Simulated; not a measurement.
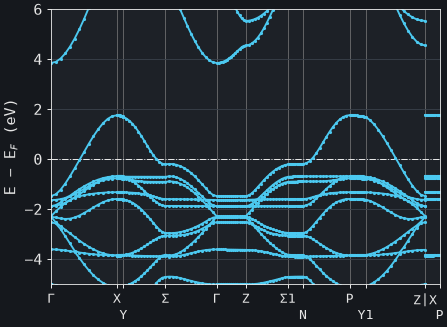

Band structure. Energies are counted from the Fermi level.

Q: Which system does the plot belong to?
A. fcc Al, space group Fm-3m, 1 atom in the primitive cell (cubic a = 4.050 Å); revPBE
B. MnPt3, space group Pm-3m (No. 221), 4 atoms in the cell (cubic a = 3.900 Å); PBEsol+SOC
C. CuF2, space group I4/mmm (No. 139), 3 atoms in the primitive cell (a = 3.733 Å, c = 11.934 Å (tetragonal axes)); PBEsol+U

A: C. A metal: 1 band crosses the Fermi level along this path. Bands cross the Fermi level on Γ–X, Y–Σ, N–P and Y1–Z, and not on X–Y, Σ–Γ, Γ–Z, Z–Σ1, Σ1–N, P–Y1 and X–P. At P the nearest levels lie 0.69 eV below and 1.75 eV above the Fermi level. A body-centred tetragonal lattice: the path Γ–X–Y–Σ–Γ–Z–Σ1–N–P–Y1–Z|X–P runs through the special points of its Brillouin zone.

Level of theory: PBEsol, Cu d U = 1 eV, built-in PAW, no spin polarisation, no spin-orbit coupling, 10×10×10 k mesh, 420 eV cutoff, Fermi-Dirac smearing of 0.05 eV.

An odd number of electrons without spin polarisation forces a metal; a magnetic or distorted state may lie lower. The run has no spin polarisation, though such a crystal can be magnetic. The PAW data sets were made with another functional. The cell comes from a database of computed structures, and whether it is the stable form of this composition wasn't checked. In reduced coordinates of the cell that was run, X is (−0.5, 0.5, 0), Y is (−0.5, 0.5, −0.049), Σ is (−0.274, 0.274, −0.274), Z is (0.5, 0.5, −0.5), Σ1 is (0.274, 0.726, −0.726), N is (0, 0.5, −0.5), P is (−0.25, 0.75, −0.25) and Y1 is (0.049, 0.951, −0.5).

Wall time of the runs: revPBE band structure, 0.66 s on 2 threads of Arm Neoverse V1; PBEsol+U band structure (3 atoms), 27 s on 2 threads of Intel Xeon at 2.5 GHz (Skylake/Cascade Lake); PBEsol band structure with spin-orbit coupling (4 atoms), 78 s on 2 threads of AMD EPYC 7R13 (Zen 3). The times give a sense of scale, and aren't a controlled comparison. The hosts were shared with other jobs. The program was a development build.
